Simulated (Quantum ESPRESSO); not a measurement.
## TaW: 7 runs along one coordinate

System: TaW (2 atoms in the cell).
Method: Kohn-Sham DFT of a periodic cell, PBEsol, GBRV 1.5 PBEsol, no spin polarisation (Quantum ESPRESSO 7.5).

The 7 runs differ only in the geometry, by an even scaling of the cell at fixed fractional positions. The structure derives from a Materials Project entry.

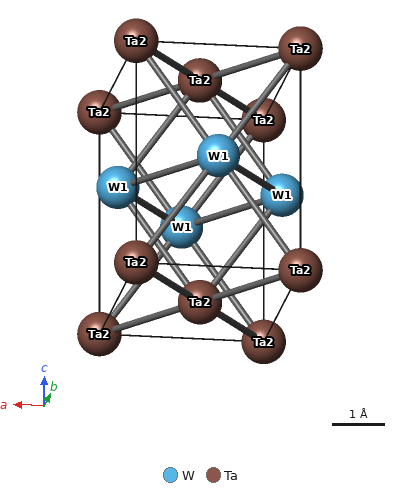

Figure 1. The structure of run 4 (ball-and-stick view of the cell 2 times as large as that of the calculation, set on its symmetry axes, seen at an oblique angle; atoms are numbered from 1 in the order of the input). An atom can appear more than once, as a periodic image.

### The input of run 4
```
&CONTROL
  calculation = 'scf'
  prefix = 'pwscf'
  outdir = './tmp'
  pseudo_dir = './pseudo'
  tprnfor = .true.
  tstress = .true.
  disk_io = 'low'
/
&SYSTEM
  ibrav = 0
  celldm(1) = 8
  nat = 2
  ntyp = 2
  ecutwfc = 56
  ecutrho = 448
  nbnd = 21
  occupations = 'smearing'
  smearing = 'fd'
  degauss = 0.00367493
/
&ELECTRONS
  conv_thr = 4d-10
  electron_maxstep = 120
  mixing_beta = 0.5
/
ATOMIC_SPECIES
W    183.8400 w_pbesol_v1.2.uspp.F.UPF
Ta   180.9479 ta_pbesol_v1.uspp.F.UPF
CELL_PARAMETERS alat
  0.3812826678717  -0.5449557946910   0.0000000000000
  0.3812826678717   0.5449557946910   0.0000000000000
  0.0000000000000   0.0000000000000   1.0680255869023
ATOMIC_POSITIONS crystal
W      0.5000000000    0.5000000000    0.5000000000
Ta     0.0000000000    0.0000000000    0.0000000000
K_POINTS automatic
10 10 6 0 0 0
```

### File pp_density.in of run 4
```
&INPUTPP
  prefix = 'pwscf'
  outdir = './tmp'
  filplot = 'density.dat'
  plot_num = 0
/
&PLOT
  nfile = 1
  filepp(1) = 'density.dat'
  iflag = 3
  output_format = 6
  fileout = 'density.cube'
/
```

### File pp_potential.in of run 4
```
&INPUTPP
  prefix = 'pwscf'
  outdir = './tmp'
  filplot = 'potential.dat'
  plot_num = 11
/
&PLOT
  nfile = 1
  filepp(1) = 'potential.dat'
  iflag = 3
  output_format = 6
  fileout = 'potential.cube'
/
```

Command:
```bash
OMP_NUM_THREADS=1 mpirun -n 2 pw.x -nk 2 -in pw.in > pw.out
OMP_NUM_THREADS=1 mpirun -n 1 pp.x -in pp_density.in > pp_density.out
OMP_NUM_THREADS=1 mpirun -n 1 pp.x -in pp_potential.in > pp_potential.out
```

Lattice vectors (Å) and fractional positions of run 4:
```
   1.614129   -2.307025    0.000000
   1.614129    2.307025    0.000000
   0.000000    0.000000    4.521398
W   0.500000  0.500000  0.500000
Ta  0.000000  0.000000  0.000000
```

Run 3 has the same physical settings and fractional positions; its lattice vectors (Å) are:
```
   1.603295   -2.291542    0.000000
   1.603295    2.291542    0.000000
   0.000000    0.000000    4.491053
```

### Results, with one run withheld

```tsv
run	volume per atom (Å³)	free energy per atom, from the lowest run given (meV)	pressure (GPa)
1	15.827	20.05	12.19
2	16.163	1.12	5.86
3	16.500	?	?
4	16.837	0.00	−5.01
5	17.174	15.43	−9.65
6	17.510	40.13	−13.84
7	17.847	73.20	−17.62
```

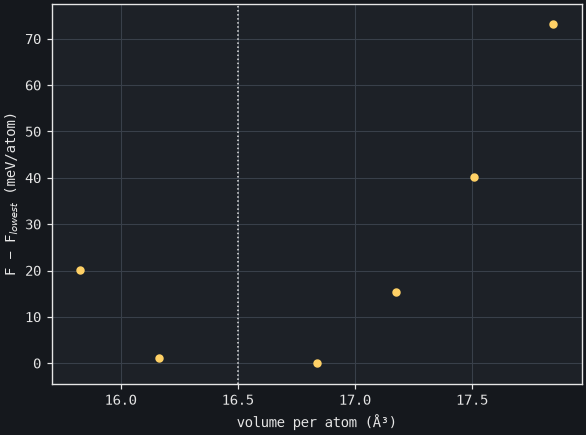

Figure 2. Free energy per atom of the runs given; the dotted line marks run 3.

Estimate the energy of run 3 from the others.

A cubic polynomial in V^(−2/3) (the Birch–Murnaghan form), fitted to the 6 runs given, misses them by at most 0.02 meV per atom. With x = V^(−2/3) − 0.15204 Å⁻², it reads F = 0.99646 − 5645.1 x + 1.2899e+06 x² + 5.918e+05 x³ (meV per atom). At run 3 it gives −5.17 meV per atom, and the run itself gives −5.15. The slope of the fit gives a pressure −dF/dV of 0.17 GPa there, and the run prints 0.14 GPa. The fit has its minimum at 16.511 Å³ per atom, where V d²F/dV² gives 265 GPa. Cell shape and fractional positions are held, so this is the stiffness under even scaling; the relaxed bulk modulus wasn't computed.

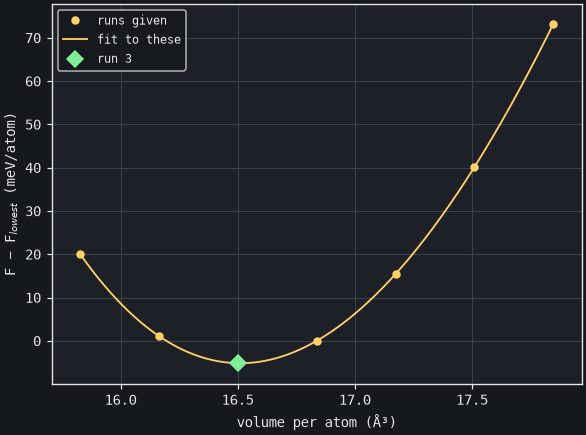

Figure 3. The fit and the withheld run.

### Some lines of the output (run 3)
```
[...]
     unit-cell volume          =     222.6979 (a.u.)^3
     number of k points=   124  Fermi-Dirac smearing, width (Ry)=  0.0037
     total energy              =    -300.80268269 Ry
     total energy              =    -300.80095024 Ry
     total energy              =    -300.80410382 Ry
     total energy              =    -300.81117654 Ry
     total energy              =    -300.81121158 Ry
     total energy              =    -300.81121470 Ry
     total energy              =    -300.81121481 Ry
     the Fermi energy is    20.5876 ev
!    total energy              =    -300.81121481 Ry
     The total energy is F=E-TS. E is the sum of the following terms:
     Computing stress (Cartesian axis) and pressure
          total   stress  (Ry/bohr**3)                   (kbar)     P=        1.45
```

Notes on the run: negative rho. Spin–orbit coupling is left out, which matters for Ta and W.

Time and hardware: 7 timed runs behind this (PBEsol single point; inputs of 2 atoms) took 71 to 90 s of wall time each (median 83 s), on 2 MPI ranks of Intel Xeon at 2.5 GHz (Skylake/Cascade Lake). The hosts were shared with other jobs.
